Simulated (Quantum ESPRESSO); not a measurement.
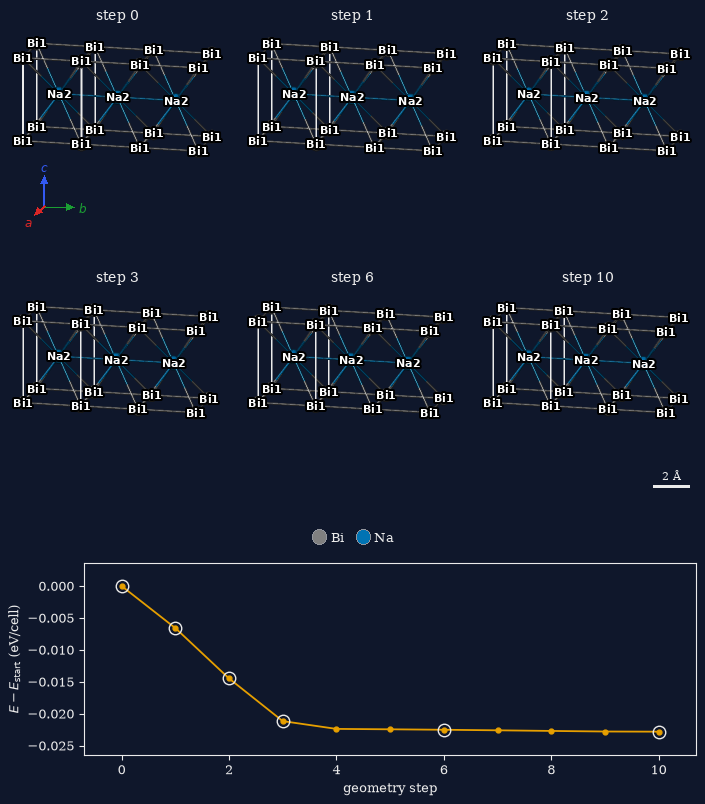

Frames of a relaxation of solid NaBi (set up in P4/mmm), marked on the history of the run. The picture is a ball-and-stick view of the cell of the calculation, repeated 1 × 3 × 1 with one cell outlined, seen slightly off an axis.

The run lets cell and atoms move.

These are results of Quantum ESPRESSO 7.5, Kohn-Sham DFT of a periodic cell, LDA, PseudoDojo 0.4.1 SR LDA standard, not measurements.

The input:
```
&CONTROL
  calculation = 'vc-relax'
  prefix = 'pwscf'
  outdir = './tmp'
  pseudo_dir = './pseudo'
  tprnfor = .true.
  tstress = .true.
  disk_io = 'low'
  nstep = 40
  forc_conv_thr = 0.0004
  etot_conv_thr = 1d-05
/
&SYSTEM
  ibrav = 0
  nat = 2
  ntyp = 2
  ecutwfc = 88
  nbnd = 19
  occupations = 'smearing'
  smearing = 'fd'
  degauss = 0.00367493
/
&ELECTRONS
  conv_thr = 4d-10
  electron_maxstep = 120
  mixing_beta = 0.5
/
&IONS
  ion_dynamics = 'bfgs'
/
&CELL
  cell_dynamics = 'bfgs'
  press = 0
  press_conv_thr = 0.3
/
ATOMIC_SPECIES
Bi   208.9804 Bi.upf
Na    22.9898 Na.upf
CELL_PARAMETERS angstrom
   3.4052036200    0.0000000000    0.0000000000
   0.0000000000    3.4052036200    0.0000000000
   0.0000000000    0.0000000000    4.8671386200
ATOMIC_POSITIONS angstrom
Bi     0.0000000000    0.0000000000    0.0000000000
Na     1.7026018100    1.7026018100    2.4335693100
K_POINTS automatic
8 8 6 0 0 0
```

Launched with:
```bash
OMP_NUM_THREADS=1 pw.x -in pw.in > pw.out
```

What happens along the run?

Answer. The atoms keep their places relative to the cell (all moves are under 0.005 Å). The drawn cell changes as follows: a = b 3.405 → 3.346 Å (−1.7 %), c 4.867 → 4.730 Å (−2.8 %); the volume changes by −6.2 %. Near-neighbour distances that change, for instance: Bi1–Na2 3.423 → 3.345 Å, Bi1–Bi1 3.405 → 3.346 Å, Na2–Na2 3.405 → 3.346 Å. The space group stays P4/mmm (No. 123). The energy falls by 22.8 meV per cell of the calculation in 10 geometry steps. All forces vanish by symmetry, so only the cell relaxes. Pressure: −1.99 GPa at the start and 0.00 GPa at the end. The run took 7.7 min on 1 thread of Intel(R) Xeon(R) Platinum 8375C CPU @ 2.90GHz (Ice Lake) (shared host), peak memory 0.16 GiB. From step 0 to 1: volume −1.0 %, energy −6.6 meV per cell of the calculation. From step 1 to 2: volume −1.5 %, energy −7.9 meV per cell of the calculation. From step 2 to 3: volume −2.2 %, energy −6.7 meV per cell of the calculation. From step 3 to 6: volume −1.4 %, energy −1.4 meV per cell of the calculation. From step 6 to 10: volume −0.1 %, energy −0.3 meV per cell of the calculation.

```json
{"step": "0", "E − E(0), meV/atom": "0.00", "pressure, GPa": "-1.99", "volume, Å³/atom": "28.218"}
{"step": "1", "E − E(0), meV/atom": "-3.29", "pressure, GPa": "-1.70", "volume, Å³/atom": "27.933"}
{"step": "2", "E − E(0), meV/atom": "-7.24", "pressure, GPa": "-1.23", "volume, Å³/atom": "27.503"}
{"step": "3", "E − E(0), meV/atom": "-10.58", "pressure, GPa": "-0.49", "volume, Å³/atom": "26.888"}
{"step": "4", "E − E(0), meV/atom": "-11.19", "pressure, GPa": "0.04", "volume, Å³/atom": "26.490"}
{"step": "5", "E − E(0), meV/atom": "-11.22", "pressure, GPa": "0.02", "volume, Å³/atom": "26.503"}
{"step": "6", "E − E(0), meV/atom": "-11.25", "pressure, GPa": "0.01", "volume, Å³/atom": "26.507"}
{"step": "7", "E − E(0), meV/atom": "-11.30", "pressure, GPa": "0.00", "volume, Å³/atom": "26.505"}
{"step": "8", "E − E(0), meV/atom": "-11.35", "pressure, GPa": "0.00", "volume, Å³/atom": "26.498"}
{"step": "9", "E − E(0), meV/atom": "-11.39", "pressure, GPa": "0.00", "volume, Å³/atom": "26.486"}
{"step": "10", "E − E(0), meV/atom": "-11.40", "pressure, GPa": "0.00", "volume, Å³/atom": "26.475"}
```
